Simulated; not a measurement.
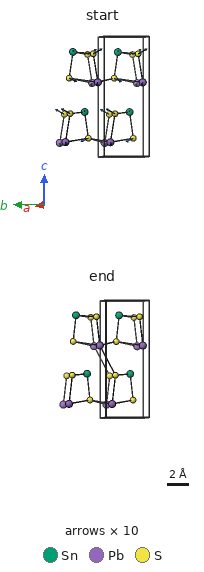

The structure of a crystal of SnPbS2 (set up in Pmc2_1) before (top) and after (bottom) a relaxation, at one scale. The blue arrows give the displacements (the part carried along by the change of the cell is left out), 10 times their true length.

The picture is a ball-and-stick view of the cell of the calculation, repeated 1 × 2 × 1 with one cell outlined, seen from a free direction.

Theory: DFT PBE+D3(BJ), scalar-relativistic, plane waves, PAW.

Input
```yaml
crystal:
  lattice:
    - [4.09993601, 0.0, 0.0]
    - [0.0, 4.42535114, 0.0]
    - [0.0, 0.0, 11.70174313]
  atoms:
    - { symbol: Sn, position: [0.5, 0.37013999, 0.372967] }
    - { symbol: Sn, position: [0.5, 0.62985998, 0.872967] }
    - { symbol: Pb, position: [0.0, 0.13994101, 0.61751699] }
    - { symbol: Pb, position: [0.0, 0.86005902, 0.117517] }
    - { symbol: S, position: [0.0, 0.241988, 0.85543603] }
    - { symbol: S, position: [0.0, 0.758012, 0.355436] }
    - { symbol: S, position: [0.5, 0.28633499, 0.154081] }
    - { symbol: S, position: [0.5, 0.71366501, 0.65408099] }
basis:
  ecutwfc: 420
kpoints:
  mp_grid: { grid: [8, 6, 4] }
hamiltonian:
  xc: pbe
  dispersion: d3bj
scf:
  occupations: { method: gaussian, width: 0.02 }
output:
  forces: true
  stress: true
  eigenvalues: true
  write_density: true
  write_potential: true
  elf: true
  volumetric_format: npy
relax:
  adjacent_minimum: "off"
  f_tol: 0.01
  max_steps: 80
  cell: { stress_tol: 0.05 }
```

Run as
```bash
dft run input.yaml --threads 1 --pin off --max-ram 2560MiB --backend cpu --events-out ev --progress --plain --runs-dir out
```

Summarise the run.

The largest moves relative to the cell, 0.11 Å, are those of S5 and S6. S5 goes roughly along [0 −3 1]. By element the largest moves are S 0.11 Å, Pb 0.04 Å, Sn 0.02 Å. Cell: a 4.100 → 4.081 Å (−0.5 %), b 4.425 → 4.244 Å (−4.1 %), c 11.702 → 11.421 Å (−2.4 %). Volume −6.8 %. Among the contacts that change: Pb3–S6 3.502 → 3.288 Å, Pb3–S8 3.291 → 3.133 Å, Sn1–S7 2.588 → 2.574 Å, Pb3–S5 2.820 → 2.826 Å. Among the angles between lasting bonds that change: Sn1–S6–Pb4 100.3° → 97.9°. The space group stays Pmc2_1 (No. 26). After 5 accepted moves (7 points after the start) the energy has fallen by 14.2 meV per atom. The largest force component goes from 0.062 to 0.0056 eV/Å. Pressure: −2.00 GPa at the start and 0.00 GPa at the end. The line search rejected the trial step at point 3 of the run. At 1 point the geometry stayed and the basis and grid were re-selected for the new cell (energy shift of 0.2 meV per atom at most each time).

The PBE+D3(BJ) cell relaxation behind this (8 atoms in its input) took 4.2 min on one thread of Intel Xeon 6975P-C (Granite Rapids), with a peak memory of 0.75 GiB. The host was shared, so the time is rough. The program was a development build.
